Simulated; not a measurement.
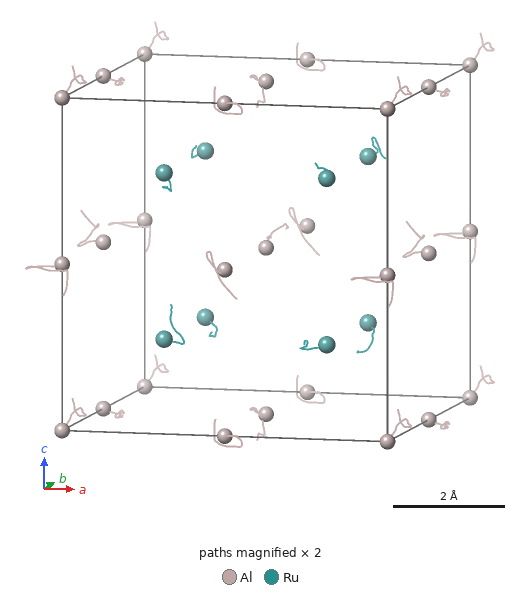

Molecular dynamics of a 16-atom cell of AlRu (set up in Pm-3m), 99 fs long. Lines trace each atom's path, in the colour of its element; spheres stand at the starting positions. The excursions are magnified 2 times. Seen slightly off an axis in the simulation cell.

All numbers below come from DFT PBE, scalar-relativistic, plane waves, PAW. Settings: plane-wave cutoff 420 eV; k-point mesh 2 × 2 × 2; Fermi-Dirac smearing 0.155 eV; volume 1.06 times that of the reference cell; Langevin thermostat (NVT); set temperature 1800 K; time step 1.5 fs; friction 0.02 per fs.

What do the traces tell about the motion?

In the second half of the run the atoms are, in the root-mean-square, this far from where they began (common drift taken out): Ru 0.23 Å, Al 0.22 Å. The run lasts only 99 fs, too short to tell vibration from diffusion.

Limits of the set-up: the k-point mesh may be coarse for a cell with partly filled bands.

Cost: 2.1 min on 4 threads of Arm Neoverse V2, on a shared host, peak memory 0.7 GiB.
